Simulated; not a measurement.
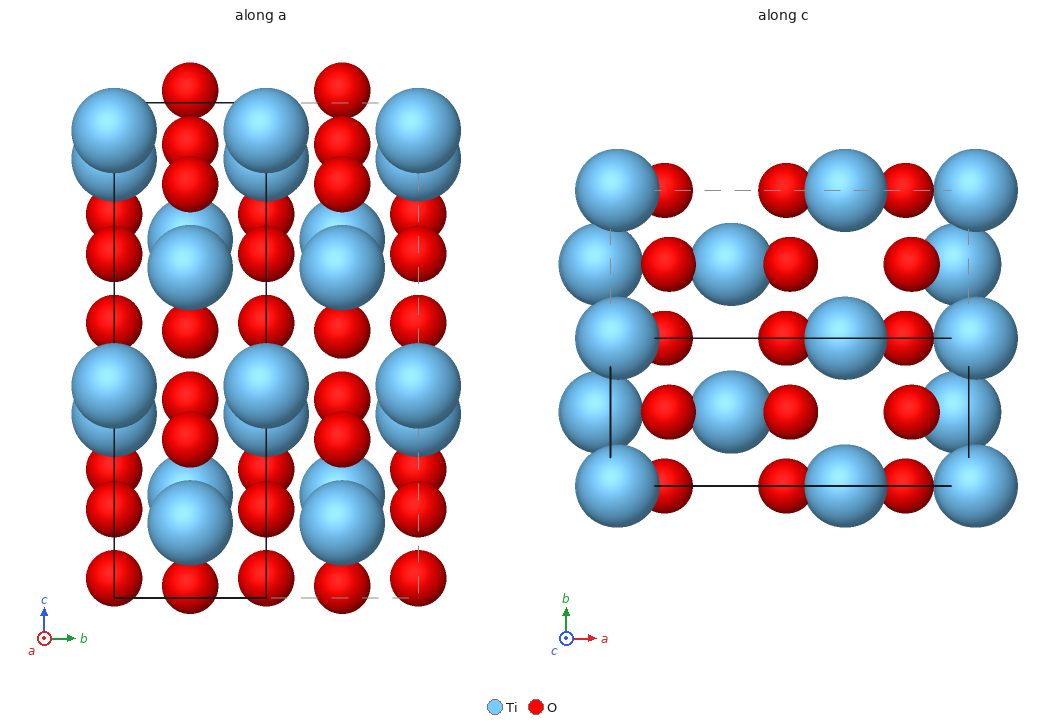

The image is a spheres-only drawing of a crystal, viewed along the a axis and along the c axis. The picture spans 1×2×1 cells, one conventional unit cell being drawn with solid lines.

Ti2O3, space group Pm (No. 6), a = 7.32 Å, b = 2.95 Å, c = 9.83 Å, α = 90.00°, β = 101.91°, γ = 90.00°.

Level of theory and settings: DFT PBEsol, scalar-relativistic, plane waves, PAW, plane waves up to 420 eV, k-points about 0.19 Å⁻¹ apart, Gaussian smearing of 0.03 eV, no spin polarisation.

**What is the band gap, if any?**

No gap: in this calculation bands cross the Fermi level.

**Would the cell expand or shrink if it could?**

The computed pressure is 8.1 GPa (compressed: it would expand). The stress isn't hydrostatic: its largest component is 11.1 GPa in size.

The initial geometry was a structure listed in the Materials Project. The crystal was then opened or pressed together across a cut. It was run through an electronic-structure code as a DFT input.

At this level of theory the run's own cell isn't at rest (compressed, at 8 GPa and force components up to 5.2 eV/Å), so its distances can differ from those at equilibrium, the more so the softer the solid.

Timing: the PBEsol single point behind this (20 atoms in its input) took 25 s of wall time on 2 threads of AMD EPYC 9R45 (Zen 5), with a peak memory of 1.3 GiB. Launch command: `dft run input.yaml --threads 2 --pin off --max-ram 5120MiB --backend cpu --events-out ev --progress --plain --runs-dir out`. The host was shared, so the time is rough. The program was a development build.
